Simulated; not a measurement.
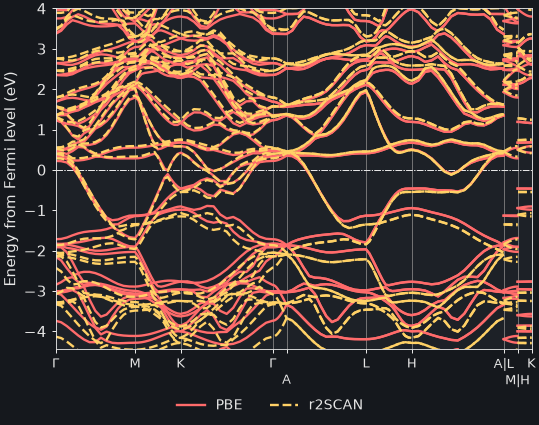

Band structures of Ti3C2, space group P6_3/mmc (No. 194), 10 atoms in the cell, by two methods on the same cell. Each is counted from its own Fermi level.

How do the methods compare?

Both give a metal. The 10 bands that come within 1 eV of the Fermi level differ by 0.08 eV on average and by 0.23 eV at most (between Γ and A).

Settings. PBE: DFT PBE, scalar-relativistic, plane waves, PAW, no spin polarisation, 12×12×4 k mesh, 420 eV cutoff, Gaussian smearing of 0.1 eV. r2SCAN: DFT r2SCAN, scalar-relativistic, plane waves, PAW, no spin polarisation, 12×12×4 k mesh, 500 eV cutoff, Gaussian smearing of 0.1 eV.

Of two timed runs behind this (inputs of 10 atoms), the shorter needed 89 s of wall time and the longer 1.9 min, on 2 threads of Arm Neoverse V2. The hosts were shared, so the times are rough. The program was a development build.
